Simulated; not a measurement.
# Li2S (P1): convergence with smearing width

Aim: find how far smearing width must go before the results for Li2S settle, at PBE. This setting moves, with any that are tied to it; all else stays.

Program: an electronic-structure code. These are calculated values, not measurements. Logs are shortened: lines on timing, memory, paths and dates and some standing lists are left out, and cuts for length are marked.

**1. The cell of the first run**

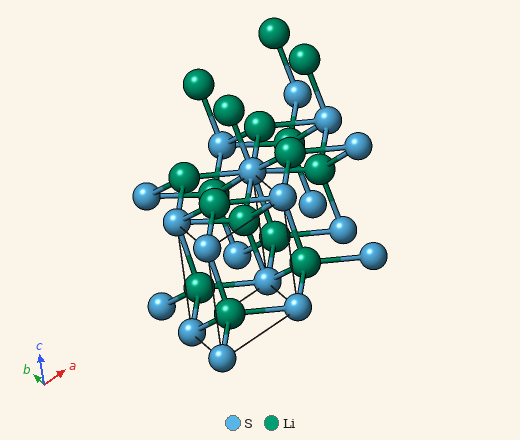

The structure, seen slightly off an axis (sulfur blue, lithium teal).

The cell isn't the ideal one: atoms moved at random, drawn with an rms of 0.05 Å.

**2. With smearing width 0.3 eV**

Input file input.yaml:

```yaml
crystal:
  lattice:
    - [0.0, 2.8445, 2.8445]
    - [2.8445, 0.0, 2.8445]
    - [2.8445, 2.8445, 0.0]
  atoms:
    - { symbol: S, position: [0.000306, -0.00402, 0.015719] }
    - { symbol: Li, position: [0.737352, 0.74867, 0.749246] }
    - { symbol: Li, position: [0.248476, 0.258259, 0.244794] }
hamiltonian:
  xc: pbe
  pseudopotentials: { kind: paw }
kpoints:
  mp_grid: { grid: [6, 6, 6] }
scf:
  occupations: { method: cold, width: 0.3 }
output:
  forces: true
  stress: true
  eigenvalues: true
```

Potentials or basis: built-in PAW.

On the command line:

```sh
$ dft run input.yaml --threads 2 --pin off --max-ram 5632MiB --backend cpu --events-out ev --progress --plain --runs-dir out
```

What it wrote:

```text
Warning: RAYON_NUM_THREADS=2 ignored (pool sized by the plan → 2); use --threads N
Engine: dft, aarch64-unknown-linux-gnu
Pseudopotentials: kind: paw
Pseudopotential: S, paw, valence charge 6, recommended cutoff 420 eV (normal), S.paw
Pseudopotential: Li, paw, valence charge 3, recommended cutoff 420 eV (normal), Li.paw
Functional definition: PBE
  parameter kappa = 0.804
  parameter beta = 0.06672455060314922
  exchange = pbe_x(kappa = kappa, mu = beta*pi^2/3)
  correlation = pbe_c(beta = beta)
Crystal: 3 atoms, lattice volume = 46.031 Å³
Basis set: ecut = 420 eV, 893 PW (Γ), exchange–correlation on 54×54×54 points (8 copies of the dense FFT grid, shifted against one another)
Bands: 10, of which v1, the nominal top of the filled ones, is band 6 counted from 1 (5 counted from 0)
Symmetry: 1 space group operations
Space group: P1 (ITA 1), of the structure as read, at distance tolerance 3.6e-5 Å
k-points: 112 of 216 (time reversal used)
Non-local potential: S, projectors of the file, l = 0: 2, l = 1: 2, l = 2: 2
Non-local potential: Li, projectors of the file, l = 0: 3, l = 1: 2, l = 2: 1
PAW form: soft (Blöchl's): semilocal exchange-correlation on the pseudo side does not see the compensation charge
PAW one-centre angular grid: S, 110 points (default); XC on 64 Gauss nodes
PAW one-centre angular grid: Li, 110 points (default); XC on 64 Gauss nodes
Initial density: superposition of atomic densities (neutral atoms: chi_scale 0, normalization atom), corrected by the library's trained network
Initial wavefunctions: pseudopotential atomic-orbital guess
Functional: x = pbe(κ = 0.804, μ = 0.2195149727645171), c = pbe(β = 0.06672455060314922)
SCF iter   1: F=—  HF=-1315.490982 eV  |F-HF|=—  |Δ(HF+E_count)|=         —  Δρ=3.79e-4  dr2=7.13e-5  ethr=1.77e-3  ⟨swp⟩=5.0  Hψ=6404  notcnv=0
preconditioner: auto → none  [insulator: Δε(μ)=3.336 eV  Ē_g=10.940 eV  σ=0.300 eV  W_gap=1.00  n_scr=8 (ndim 8)  ℏωp=15.5 eV  f_vac=0.001  D(μ)=0.00/eV (n_scr^D=0)  ε∞_Penn≈3.0]
SCF iter   2: F=—  HF=-1315.490640 eV  |F-HF|=—  |Δ(HF+E_count)|=   3.43e-4  S|Δr|=    0.00e0  Δρ=3.49e-4  dr2=8.96e-5  ethr=5.94e-7  ⟨swp⟩=2.3  Hψ=2586  notcnv=0
SCF iter   3: F=—  HF=-1315.490629 eV  |F-HF|=—  |Δ(HF+E_count)|=   1.09e-5  S|Δr|=    0.00e0  Δρ=1.60e-4  dr2=1.61e-5  ethr=5.94e-7  ⟨swp⟩=2.5  Hψ=1505  notcnv=0
SCF iter   4: F=—  HF=-1315.490645 eV  |F-HF|=—  |Δ(HF+E_count)|=   1.65e-5  S|Δr|=    0.00e0  Δρ=5.41e-5  dr2=2.09e-6  ethr=1.34e-7  ⟨swp⟩=2.0  Hψ=1568  notcnv=0
SCF iter   5: F=—  HF=-1315.490645 eV  |F-HF|=—  |Δ(HF+E_count)|=   3.45e-7  S|Δr|=    0.00e0  Δρ=3.00e-5  dr2=6.65e-7  ethr=1.74e-8  ⟨swp⟩=1.1  Hψ=1138  notcnv=0
SCF iter   6: F=—  HF=-1315.490645 eV  |F-HF|=—  |Δ(HF+E_count)|=   1.75e-7  S|Δr|=    0.00e0  Δρ=1.32e-5  dr2=1.26e-7  ethr=5.54e-9  ⟨swp⟩=2.0  Hψ=1524  notcnv=0
SCF iter   7: F=-1315.490645 eV  HF=-1315.490645 eV  |F-HF|=4.46e-9  |Δ(HF+E_count)|=   3.83e-8  S|Δr|=    0.00e0  Δρ=2.90e-6  dr2=6.07e-9  ethr=8.33e-10  ⟨swp⟩=4.0  Hψ=3170  notcnv=0
SCF 1 converged in 7 iterations: F = -1315.490645 eV  dr2 = 6.07e-9
SCF converged after 7 iterations
Stability not checked: this state was not tested for a lower state beside it, because cold or Methfessel-Paxton smearing, or corrected tetrahedra, fill the levels in a way that the test cannot read (fill_not_monotonic; see scf.lower_state_search)
Free energy (F): -1315.490645 eV
Harris-Foulkes:  -1315.490645 eV  (|F-HF|=4.46e-9)
Internal energy: -1315.490645 eV  (E = F + TS)
E sigma→0 (E₀):  -1315.490645 eV
Fermi energy:    4.284485 eV
Step filling:    the computed levels leave a gap of 3.3352 eV = 11.1 smearing widths at the electron count; against every level under it full and every level over it empty, smearing changes F+E_penalty+E_count by +2.14e-16 meV and its σ→0 estimate by -3.41e-14 meV
--- Per-component energies (eV) ---
  E_band       = -177.488528
  E_kinetic    = 152.855984
  E_local      = -368.489767  (includes V_loc(G=0)·N_el)
  E_nonlocal   = -38.054833
  E_hartree    = 112.009651
  E_xc         = -120.267766
  E_vxc        = -117.314813  (∫ρ·V_xc dr)
  E_paw        = -642.504328  (= ΣΔE_a)
  E_vpaw       = -30.503659  (= ΣTr[D̂ρ^β])
  E_aug_tail   = 0.000048  (compensation charges beyond the density's cutoff)
  E_ewald      = -411.039633
  E_smearing   = 0.000000  (= −TS)
  E_closure    = 0.000000  (closes the sum)
  Σ components = -1315.490645   (vs F -1315.490645, Δ=0.00e0)
--- Forces (eV/Å), atoms counted from 1 ---
  atom   1  S     -0.09284471    -0.26615743     0.01167361
  atom   2  Li     0.07144638     0.16601965     0.08563464
  atom   3  Li     0.02139813     0.10013607    -0.09730787
  max |Σ_I F_I| component: 1.72e-6 eV/Å
--- Stress (GPa, compression-positive) ---
        0.519311      -0.128118      -0.075930
       -0.128118       0.443703      -0.058551
       -0.075930      -0.058551       0.568350
  P = ⅓ Tr σ = 0.5105 GPa (5.105 kbar)
--- Band table (eV; the first three rows and the last of 112) ---
  k-point 0: bands = ["-41.7764", "-41.7326", "-8.6638", "2.3238", "2.3560", "2.4193", "6.6578", "8.5820", "8.6076", "8.6405"]
  k-point 1: bands = ["-41.7733", "-41.7353", "-8.5651", "1.4189", "2.1766", "2.2561", "7.3265", "8.9313", "8.9709", "9.2491"]
  k-point 2: bands = ["-41.7648", "-41.7429", "-8.3479", "0.0520", "1.9211", "2.0115", "8.1321", "9.0444", "9.1677", "10.3226"]
  k-point 111: bands = ["-41.7562", "-41.7512", "-8.2216", "-0.5088", "1.8209", "1.8729", "8.5040", "8.8446", "8.9261", "10.7732"]
```

Wall time 2.7 s (2 threads of Arm Neoverse V1, shared host); peak memory 0.34 GiB.

Results:

| Property | Result |
| --- | --- |
| Free energy | -1315.4906 eV |
| Pressure | 0.5 GPa |
| Largest force | 0.282 eV/Å |
| Band gap on the k mesh | 3.34 eV, indirect (least direct gap 4.24 eV) |

**3. With smearing width 0.2 eV**

Edit input.yaml of step 2 so:

```diff
@@ -15,3 +15,3 @@
 scf:
-  occupations: { method: cold, width: 0.3 }
+  occupations: { method: cold, width: 0.2 }
 output:
```

Potentials or basis: built-in PAW.

On the command line:

```sh
$ dft run input.yaml --threads 2 --pin off --max-ram 5632MiB --backend cpu --events-out ev --progress --plain --runs-dir out
```

It took 2.7 s on 2 threads of Arm Neoverse V1, shared host; peak memory 0.34 GiB.

Results:

```yaml
Free_energy: -1315.4906 eV
Pressure: 0.5 GPa
Largest_force: 0.282 eV/Å
Band_gap_on_the_k_mesh: 3.34 eV, indirect (least direct gap 4.24 eV)
```

**4. With smearing width 0.15 eV**

Edit input.yaml of step 3 so:

```diff
@@ -15,3 +15,3 @@
 scf:
-  occupations: { method: cold, width: 0.2 }
+  occupations: { method: cold, width: 0.15 }
 output:
```

On the command line:

```sh
$ dft run input.yaml --threads 2 --pin off --max-ram 5632MiB --backend cpu --events-out ev --progress --plain --runs-dir out
```

Wall time 2.7 s (2 threads of Arm Neoverse V1, shared host); peak memory 0.34 GiB.

Results:

```
Free energy            : -1315.4906 eV
Pressure               : 0.5 GPa
Largest force          : 0.282 eV/Å
Band gap on the k mesh : 3.34 eV, indirect (least direct gap 4.24 eV)
```

**5. With smearing width 0.1 eV**

Edit input.yaml of step 4 so:

```diff
@@ -15,3 +15,3 @@
 scf:
-  occupations: { method: cold, width: 0.15 }
+  occupations: { method: cold, width: 0.1 }
 output:
```

On the command line:

```sh
$ dft run input.yaml --threads 2 --pin off --max-ram 5632MiB --backend cpu --events-out ev --progress --plain --runs-dir out
```

It took 2.7 s on 2 threads of Arm Neoverse V1, shared host; peak memory 0.34 GiB.

Results:

```yaml
Free_energy: -1315.4906 eV
Pressure: 0.5 GPa
Largest_force: 0.282 eV/Å
Band_gap_on_the_k_mesh: 3.34 eV, indirect (least direct gap 4.24 eV)
```

**6. With smearing width 0.05 eV**

Edit input.yaml of step 5 so:

```diff
@@ -15,3 +15,3 @@
 scf:
-  occupations: { method: cold, width: 0.1 }
+  occupations: { method: cold, width: 0.05 }
 output:
```

Potentials or basis: built-in PAW.

On the command line:

```sh
$ dft run input.yaml --threads 2 --pin off --max-ram 5632MiB --backend cpu --events-out ev --progress --plain --runs-dir out
```

It took 2.8 s on 2 threads of Arm Neoverse V1, shared host; peak memory 0.34 GiB.

It converged, with:

```yaml
Free_energy: -1315.4906 eV
Pressure: 0.5 GPa
Largest_force: 0.282 eV/Å
Band_gap_on_the_k_mesh: 3.34 eV, indirect (least direct gap 4.24 eV)
```

**7. With smearing width 0.025 eV**

Edit input.yaml of step 6 so:

```diff
@@ -15,3 +15,3 @@
 scf:
-  occupations: { method: cold, width: 0.05 }
+  occupations: { method: cold, width: 0.025 }
 output:
```

On the command line:

```sh
$ dft run input.yaml --threads 2 --pin off --max-ram 5632MiB --backend cpu --events-out ev --progress --plain --runs-dir out
```

It took 2.7 s on 2 threads of Arm Neoverse V1, shared host; peak memory 0.34 GiB.

Results (log left out):

```yaml
Free_energy: -1315.4906 eV
Pressure: 0.5 GPa
Largest_force: 0.282 eV/Å
Band_gap_on_the_k_mesh: 3.34 eV, indirect (least direct gap 4.24 eV)
```

**8. With smearing width 0.01 eV**

Edit input.yaml of step 7 so:

```diff
@@ -15,3 +15,3 @@
 scf:
-  occupations: { method: cold, width: 0.025 }
+  occupations: { method: cold, width: 0.01 }
 output:
```

On the command line:

```sh
$ dft run input.yaml --threads 2 --pin off --max-ram 5632MiB --backend cpu --events-out ev --progress --plain --runs-dir out
```

It took 2.7 s on 2 threads of Arm Neoverse V1, shared host; peak memory 0.34 GiB.

It converged, with:

- Free energy: -1315.4906 eV
- Pressure: 0.5 GPa
- Largest force: 0.282 eV/Å
- Band gap on the k mesh: 3.34 eV, indirect (least direct gap 4.24 eV)

**9. With smearing width 0.005 eV**

Edit input.yaml of step 8 so:

```diff
@@ -15,3 +15,3 @@
 scf:
-  occupations: { method: cold, width: 0.01 }
+  occupations: { method: cold, width: 0.005 }
 output:
```

Potentials or basis: built-in PAW.

On the command line:

```sh
$ dft run input.yaml --threads 2 --pin off --max-ram 5632MiB --backend cpu --events-out ev --progress --plain --runs-dir out
```

Wall time 2.7 s (2 threads of Arm Neoverse V1, shared host); peak memory 0.34 GiB.

It converged, with:

| Quantity | Value |
| --- | --- |
| Free energy | -1315.4906 eV |
| Pressure | 0.5 GPa |
| Largest force | 0.282 eV/Å |
| Band gap on the k mesh | 3.34 eV, indirect (least direct gap 4.24 eV) |

**10. Result**

```tsv
smearing width	energy less the tightest run, at zero smearing (meV/atom)	SCF cycles	CPU time (s)	peak memory (GiB)
0.3 eV	0.00	7	5.3	0.34
0.2 eV	0.00	7	5.1	0.34
0.15 eV	0.00	7	5.2	0.34
0.1 eV	0.00	7	5.2	0.34
0.05 eV	0.00	7	5.3	0.34
0.025 eV	0.00	7	5.3	0.34
0.01 eV	0.00	7	5.2	0.34
0.005 eV	0.00	7	5.3	0.34
```

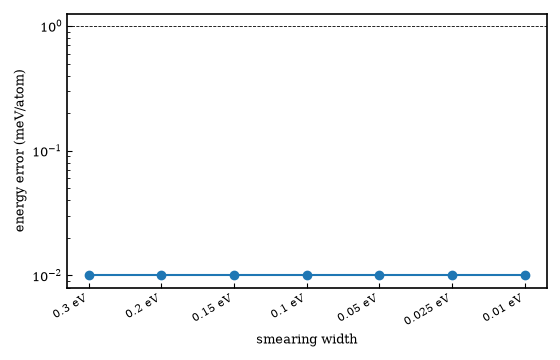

Size of the energy error against the tightest run, which is left out; errors under 0.01 meV/atom are drawn at 0.01, and the dashed line marks 1 meV/atom.

Against the tightest run, the energy stays within 1 meV/atom from 0.3 eV on. The tightest run that finished is the yardstick and may itself not be fully converged.
